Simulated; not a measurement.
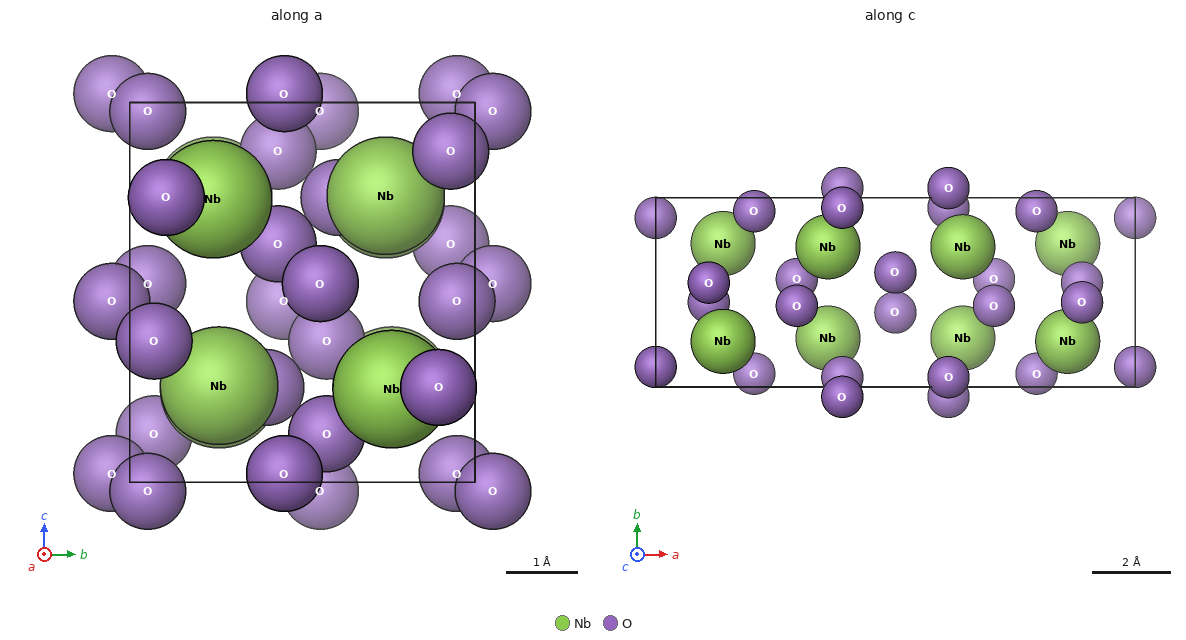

An orthographic spheres-only view of the structure, along the a axis and along the c axis. Atoms at the boundary of the conventional unit cell (the box) are drawn once for each face, edge or corner they touch.

Nb2O5, space group C2/c (No. 15), a = 12.79 Å, b = 4.89 Å, c = 5.55 Å, α = 90.00°, β = 104.36°, γ = 90.00°.

Run with DFT PBEsol, scalar-relativistic, plane waves, PAW and these settings: 420 eV cutoff, k-points about 0.29 Å⁻¹ apart, no spin polarisation.

What is the electronic character?

Answer. A semiconductor at this level, with a gap of 2.66 eV on the k-mesh (the true edges may lie between mesh points, so the gap can be somewhat smaller).

What does the calculation give for ε∞?

Answer. ε∞ averages 6.3.

Provenance: a structure as deposited in the Crystallography Open Database. Earlier steps of the study, as a rule a relaxation of our own, may have changed the cell and positions, so they can lie some per cent off the listed ones. It was the input of a calculation with the program.

Time and hardware: the PBEsol phonon run behind this needed 12 min (wall time) on 4 threads of Arm Neoverse V1, with a peak memory of 3.9 GiB. Command: `dft run input.yaml --threads 4 --pin off --max-ram 12288MiB --backend cpu --events-out ev --progress --plain --runs-dir out`. The host was shared, and the program was a development build.
